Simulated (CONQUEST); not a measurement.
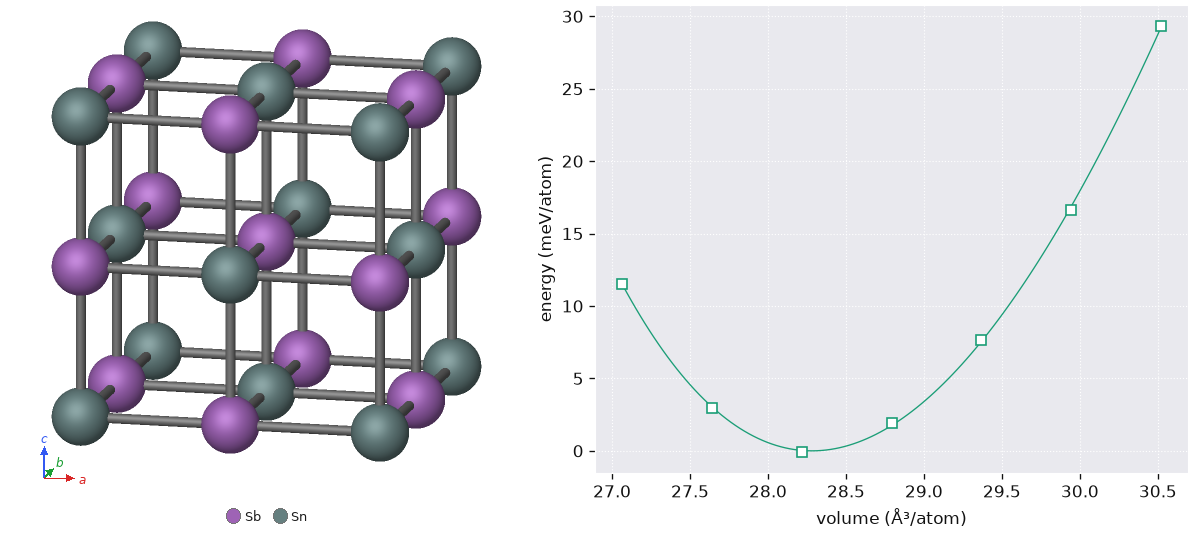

Plotted: energy against volume for SnSb, space group Fm-3m (No. 225). The conventional cell is drawn beside the plot.

The given structure:
```xyz
4
Lattice="4.3346 0.0000 0.0000 0.0000 4.3346 0.0000 0.0000 0.0000 6.1300" Properties=species:S:1:pos:R:3 pbc="T T T"
Sb    0.0000    0.0000    3.0650
Sb    2.1673    2.1673    0.0000
Sn    0.0000    0.0000    0.0000
Sn    2.1673    2.1673    3.0650
```

Calculation (CONQUEST 1.3): DFT in numerical atomic orbitals with pseudopotentials, no spin polarisation; energies at scaled volumes of the given cell, shape and fractions fixed, counted from the fit's minimum, third-order Birch-Murnaghan fit. Level: PBEsol.

```csv
setting,value
k mesh,6×6×5
occupations,Fermi–Dirac
smearing width,0.05 eV
potentials,PseudoDojo NC PBEsol
program settings,"basis DZP, grid points 48,48,60"
```

**What equilibrium volume and bulk modulus follow from the curve?**

A third-order Birch–Murnaghan fit gives V0 = 28.28 Å³/atom, B0 = 63.4 GPa and B′ = 6.2.

The computed values:

```
volume (Å³/atom)  energy (meV/atom)
           27.07              11.53
           27.64               2.96
           28.22              -0.06
           28.79               1.93
           29.37               7.65
           29.95              16.63
           30.52              29.33
```

Cost: the PBEsol equation of state behind this took 5.4 min (wall time) on one thread of Intel Xeon Platinum 8488C (Sapphire Rapids). The host was shared, so the time is rough.
